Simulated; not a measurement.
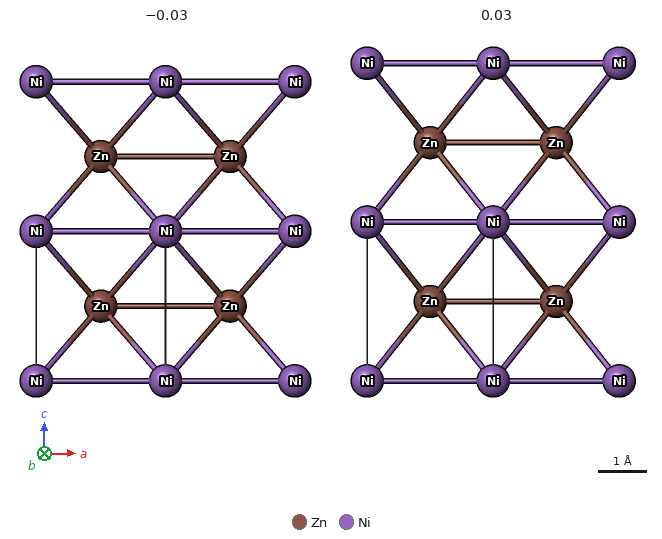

Solid ZnNi (set up in P4/mmm), under uniaxial strain along c (a, b relaxed, atoms fixed by symmetry), with energies (extrapolated to zero smearing) counted from the relaxed crystal, which is the row at zero. The picture shows the first and the last member. Style: ball-and-stick. Shown: the cell of the calculation, repeated 2 × 1 × 2 with one cell outlined, along the b axis.

Computed with an electronic-structure code: DFT PBE, scalar-relativistic, plane waves, PAW. (plane-wave cutoff 420 eV; k-point mesh 16 × 16 × 12; occupations gaussian; smearing width 0.1 eV; no spin polarisation; force threshold 0.008 eV/Å)

| strain | energy (meV/atom) | a (Å) | c (Å) |
| --- | --- | --- | --- |
| −0.03 | 2.06 | 2.749 | 3.181 |
| −0.02 | 0.87 | 2.737 | 3.214 |
| −0.01 | 0.19 | 2.725 | 3.247 |
| 0.0 | 0.00 | 2.713 | 3.280 |
| 0.01 | 0.20 | 2.702 | 3.312 |
| 0.02 | ? | ? | ? |
| 0.03 | 1.82 | 2.679 | 3.378 |

Q: Fill in the missing row.

A: A parabola through three neighbouring rows (0.0, 0.01, 0.03) gives, with Lagrange weights, (−0.3333)(0.00) + (1.0000)(0.20) + (0.3333)(1.82) = 0.81 meV/atom. The calculation gives 0.77 meV/atom (a = 2.690 Å, c = 3.345 Å). The estimate is 0.04 meV/atom too high. From the first member to the last: Ni–Ni 2.749 → 2.679 Å, Zn–Zn 2.749 → 2.679 Å, Ni–Zn 2.512 → 2.538 Å.

The whole series:

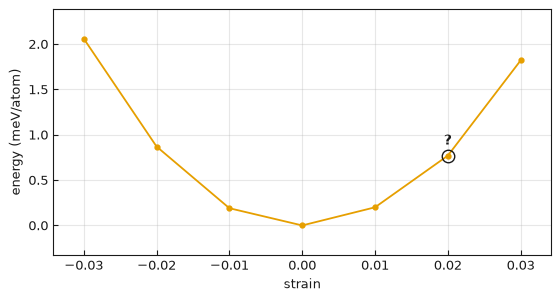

Wall-clock times with 2 atoms in the input, where recorded: PBE single point, 7.3 s; PBE cell relaxation (6 runs), 35 to 40 s each. They ran on one thread (processor not recorded). Each time covers all that its run computed. The program was a development build.
